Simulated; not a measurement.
In$_{8}$Ga$_{8}$As$_{16}$H (cell with a defect)

Input file:

```
crystal:
  lattice:
    - [0.0, 8.4181630994, 5.9997409558]
    - [8.4181630994, 0.0, -5.9997409558]
    - [-8.4181630994, 0.0, -5.9997409558]
  atoms:
    - { symbol: In, position: [0.0, 0.25, 0.25] }
    - { symbol: In, position: [0.5, 0.0, 0.0] }
    - { symbol: In, position: [0.0, 0.5, 0.0] }
    - { symbol: In, position: [0.0, 0.0, 0.5] }
    - { symbol: In, position: [0.5, 0.75, 0.25] }
    - { symbol: In, position: [0.5, 0.25, 0.75] }
    - { symbol: In, position: [0.0, 0.75, 0.75] }
    - { symbol: In, position: [0.5, 0.5, 0.5] }
    - { symbol: Ga, position: [0.25, 0.5, 0.75] }
    - { symbol: Ga, position: [0.75, 0.25, 0.5] }
    - { symbol: Ga, position: [0.25, 0.75, 0.5] }
    - { symbol: Ga, position: [0.25, 0.25, 0.0] }
    - { symbol: Ga, position: [0.75, 0.0, 0.75] }
    - { symbol: Ga, position: [0.75, 0.5, 0.25] }
    - { symbol: Ga, position: [0.25, 0.0, 0.25] }
    - { symbol: Ga, position: [0.75, 0.75, 0.0] }
    - { symbol: As, position: [0.0, 0.9903642792, 0.2403642792] }
    - { symbol: As, position: [0.5, 0.7403642792, 0.9903642792] }
    - { symbol: As, position: [0.0, 0.2403642792, 0.9903642792] }
    - { symbol: As, position: [0.0, 0.7403642792, 0.4903642792] }
    - { symbol: As, position: [0.5, 0.4903642792, 0.2403642792] }
    - { symbol: As, position: [0.5, 0.9903642792, 0.7403642792] }
    - { symbol: As, position: [0.0, 0.4903642792, 0.7403642792] }
    - { symbol: As, position: [0.5, 0.2403642792, 0.4903642792] }
    - { symbol: As, position: [0.25, 0.2596357208, 0.7596357208] }
    - { symbol: As, position: [0.75, 0.0096357208, 0.5096357208] }
    - { symbol: As, position: [0.25, 0.5096357208, 0.5096357208] }
    - { symbol: As, position: [0.25, 0.0096357208, 0.0096357208] }
    - { symbol: As, position: [0.75, 0.7596357208, 0.7596357208] }
    - { symbol: As, position: [0.75, 0.2596357208, 0.2596357208] }
    - { symbol: As, position: [0.25, 0.7596357208, 0.2596357208] }
    - { symbol: As, position: [0.75, 0.5096357208, 0.0096357208] }
    - { symbol: H, position: [0.25, 0.75, 0.75] }
basis:
  ecutwfc: 420
  xc_grid: 2
kpoints:
  mp_grid: { grid: [3, 3, 3], shift: [0.0, 0.0, 0.0] }
hamiltonian:
  xc: pbe
scf:
  occupations: { method: gaussian, width: 0.1 }
output:
  forces: true
  stress: false
  eigenvalues: true
  write_density: true
  write_potential: true
  elf: true
  volumetric_format: npy
relax:
  adjacent_minimum: "off"
  f_tol: 0.025
  max_steps: 45
```

Run with:

```sh
dft run input.yaml --threads 4 --pin off --max-ram 10240MiB --backend cpu --events-out ev --progress --plain --runs-dir out
```

The fields are those of the run's last geometry, not of the input's.

Computed without spin polarisation.

All numbers below come from an electronic-structure code, DFT PBE, scalar-relativistic, plane waves, PAW.

> What will maps of the valence pseudo-density and electron localisation function show?

In–As (2.64 Å): ρ is about 0.4 e/Å³ halfway; the ELF peaks at about 0.75 between the atoms.
Ga–As (2.52 Å): the density is about 0.46 e/Å³ at the midpoint, with its minimum of 0.4 e/Å³ about 1.1 Å from Ga; the ELF peaks at about 0.75 between the atoms.

> Does the calculation give a band gap?

It has no gap at the Fermi level in this calculation.

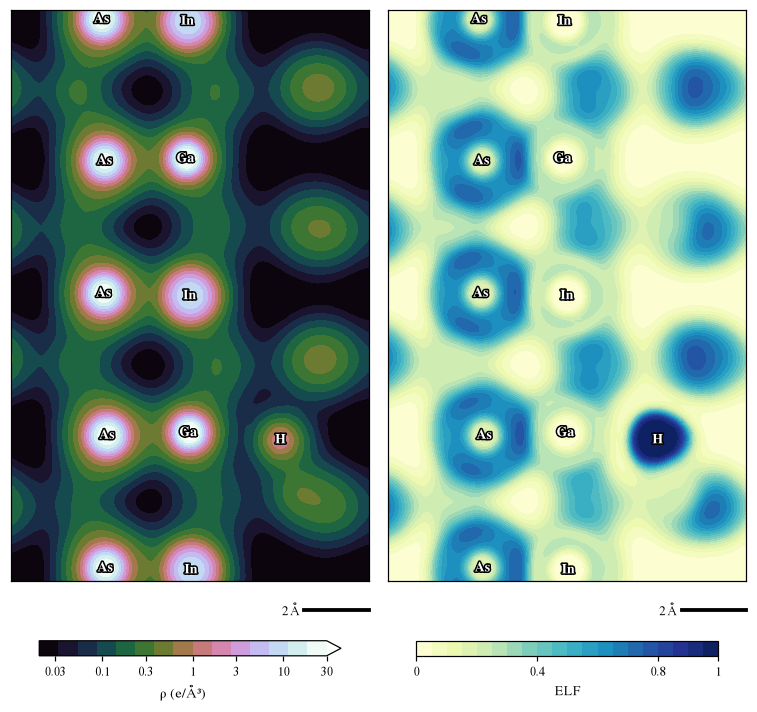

Computed valence pseudo-density and electron localisation function on the (110) plane of the calculation cell, in this order. 

Core electrons are frozen (PAW), and the valence fields are smoothed inside the atomic spheres.

The PBE relaxation behind this (33 atoms in its input) needed 16 min (wall time) on 4 threads of Arm Neoverse V1, with a peak memory of 4.8 GiB. The host was shared, so the time is rough. The program was a development build.
